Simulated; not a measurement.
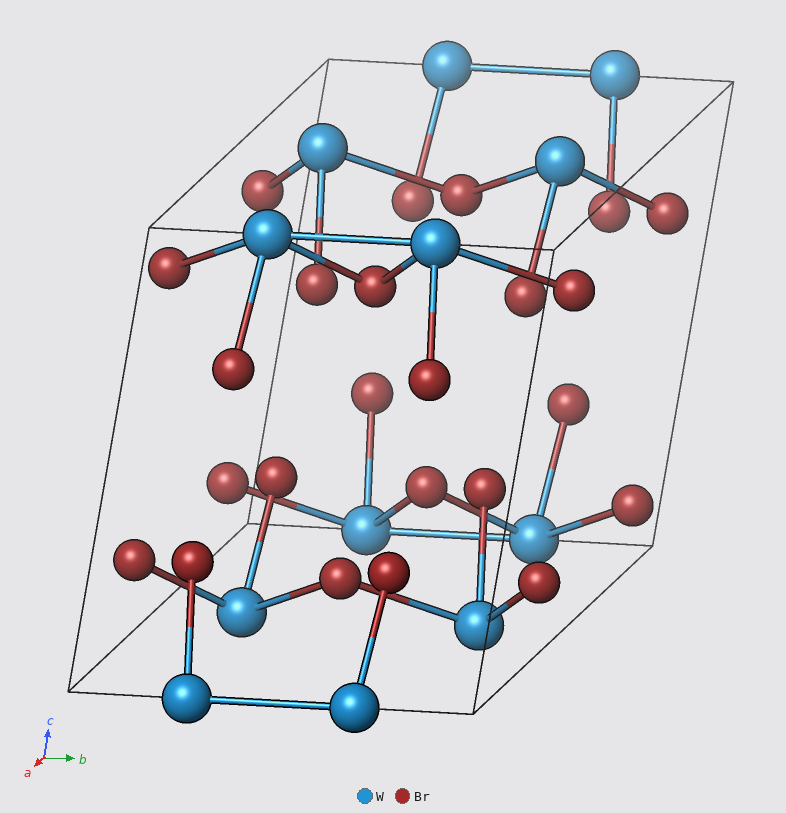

The crystal in a ball-and-stick representation, seen slightly off an axis. Lines trace the edges of the conventional unit cell.

The lattice constants are a = 12.638 Å, b = 6.927 Å, c = 8.742 Å, α = 90.00°, β = 130.67°, γ = 90.00°.

The composition is WBr4.

Question: What kind of lattice is this?

Answer: Base-centred monoclinic.

Question: State the space group and its number.

Answer: C2/m (No. 12), with W on 4g, Br on 8j, Br on 4i and Br on 4i.

Question: What kind of network do the bonds form?

Answer: The bonds build WBr4 chains along [010].

Origin of the cell: a structure listed in the Materials Project. Earlier steps of the study may have refined or changed the cell and positions. An electronic-structure calculation with the program was run on it.

The PBE single point behind this (10 atoms in its input) needed 24 s on one thread of Arm Neoverse V2, with a peak memory of 0.62 GiB. The host was shared with other jobs. The program was a development build.
